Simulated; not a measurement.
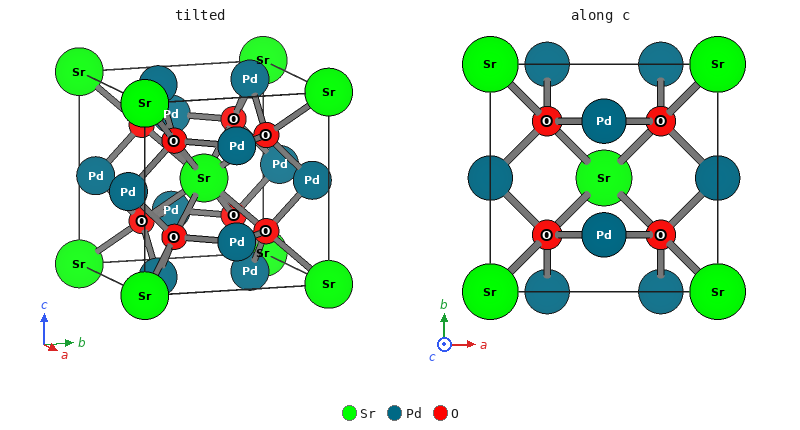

Crystal structure, ball-and-stick style, seen slightly off an axis and along the c axis. Lines trace the edges of the conventional unit cell.

Bonding distances used: O–Pd up to 2.60 Å, O–Sr up to 3.18 Å (cut-off distances).

### What is the formula unit?

SrPd3O4. The cell holds 2 Sr, 6 Pd, 8 O, counting shared atoms by their share.

### Give the space group.

Pm-3n (No. 223), with Sr on 2a, Pd on 6c and O on 8e.

### Which atoms are bonded to Sr?

Each Sr has eight O in a cubic arrangement. Some metal-metal contacts may not be counted.

Provenance: a structure as deposited in the Crystallography Open Database. The atoms were relaxed in a fixed cell with DFT, PBE, plane-wave PAW, scalar-relativistic, frozen cores.

At this level of theory the cell isn't at rest (compressed, at 6 GPa), so its distances can differ from those at equilibrium, the more so the softer the solid.

Cost: the run behind this (16 atoms in its input) took 12 s of wall time on one thread of AMD EPYC 9R45 (Zen 5), with a peak memory of 0.72 GiB. The host was shared, so the time is rough. The program was a development build.
